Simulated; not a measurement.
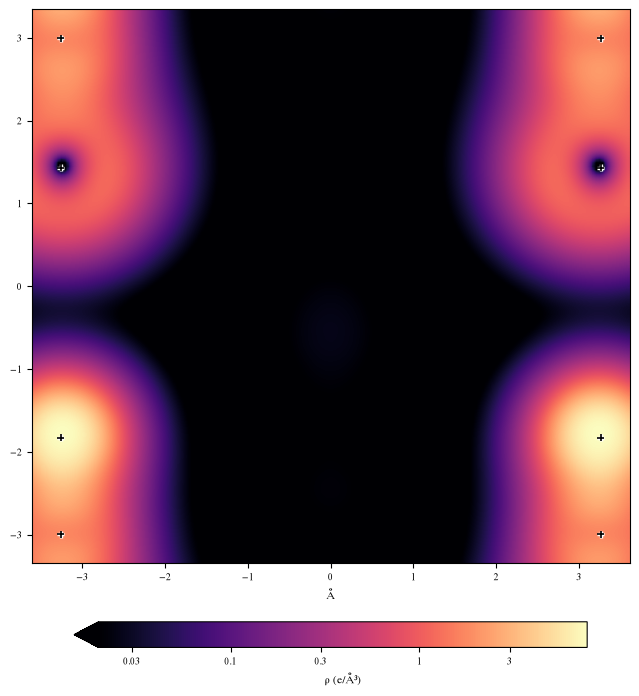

The valence electron density on a plane through atoms (crosses mark nuclei in the plane).

Level of theory: DFT PBEsol, scalar-relativistic, plane waves, PAW.

Candidates:
A. CSO, a = 6.52 Å, b = 6.52 Å, c = 5.99 Å, α = 90.00°, β = 90.00°, γ = 120.00°. Space group R3m; a cell that goes back to a database of computed crystals (as listed there, or changed since), not necessarily the ambient phase.
B. LaAs₁₂Os₄, a = 8.53 Å, b = 8.53 Å, c = 8.53 Å, α = 90.00°, β = 90.00°, γ = 90.00°. Space group Im-3; a cell that goes back to a database of computed crystals (as listed there, or changed since), not necessarily the ambient phase; computed without spin polarisation.

### Which candidate gave the map?

Candidate A: CSO on the (100) plane of the conventional cell, which holds C, S and O. C–O (1.17 Å): ρ is about 3.7 e/Å³ halfway. C–S (1.56 Å): the density is about 1.7 e/Å³ at the midpoint.

Run times: of two timed runs behind this (PBEsol cell relaxation; inputs of 3 to 17 atoms), the shorter needed 34 s of wall time and the longer 94 s, on 2 to 8 threads of Arm Neoverse N1 or Intel Xeon at 2.5 GHz (Skylake/Cascade Lake). The hosts were shared, so the times are rough. The program was a development build.
